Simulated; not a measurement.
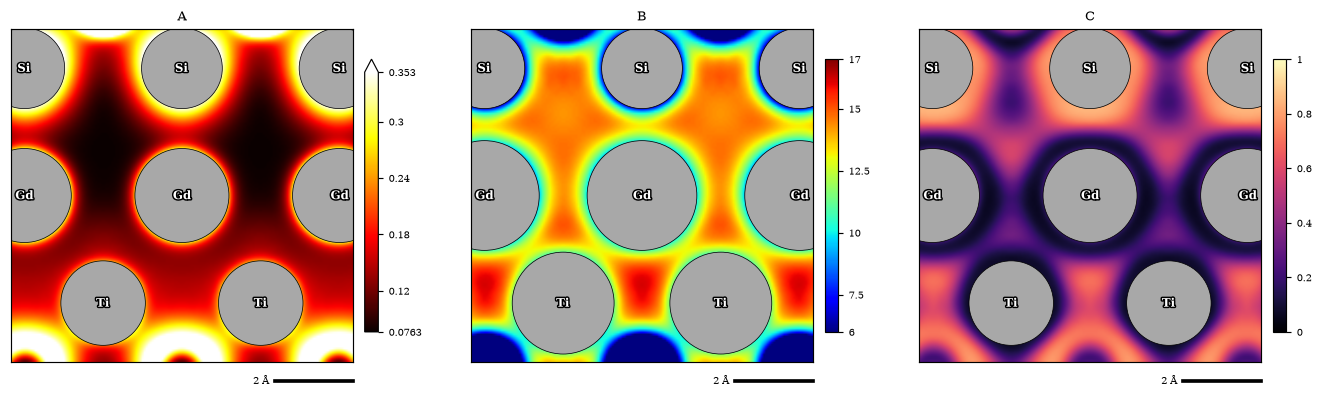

GdTiSi: 3 fields on the (100) plane of the conventional cell, with unlabelled colour scales. Grey discs cover the atomic cores.

Space group P4/nmm; spin-polarised.

Theory: DFT r2SCAN, scalar-relativistic, plane waves, PAW.

```
CELL_PARAMETERS angstrom
4.02327 0.00000 0.00000
0.00000 4.02327 0.00000
0.00000 0.00000 7.78817
ATOMIC_POSITIONS crystal
Gd 0.50000 0.00000 0.64747
Gd 0.00000 0.50000 0.35253
Ti 0.00000 0.00000 0.00000
Ti 0.50000 0.50000 0.00000
Si 0.50000 0.00000 0.23037
Si 0.00000 0.50000 0.76963
```

Which field does each panel show? The fields are: electron localisation function, electrostatic potential energy of an electron and valence pseudo-density.

Answer. Panel A: valence pseudo-density. Panel B: electrostatic potential energy of an electron (low next to the atoms, rising into the space between them). Panel C: electron localisation function. From the grid: Gd–Si (3.25 Å): the density is about 0.16 e/Å³ at the midpoint; the ELF peaks at about 0.85 in the valence shell of Si, 1.0 Å from its nucleus, and drops to about 0.10 between the two atoms.

Run time: the r2SCAN cell relaxation behind this (6 atoms in its input) took 65 s of wall time on 8 threads of Arm Neoverse V2, with a peak memory of 1.3 GiB. The command was `dft run input.yaml --threads 8 --pin off --max-ram 14336MiB --backend cpu --events-out ev --progress --plain --runs-dir out`. The host was shared, so the time is rough. The program was a development build.
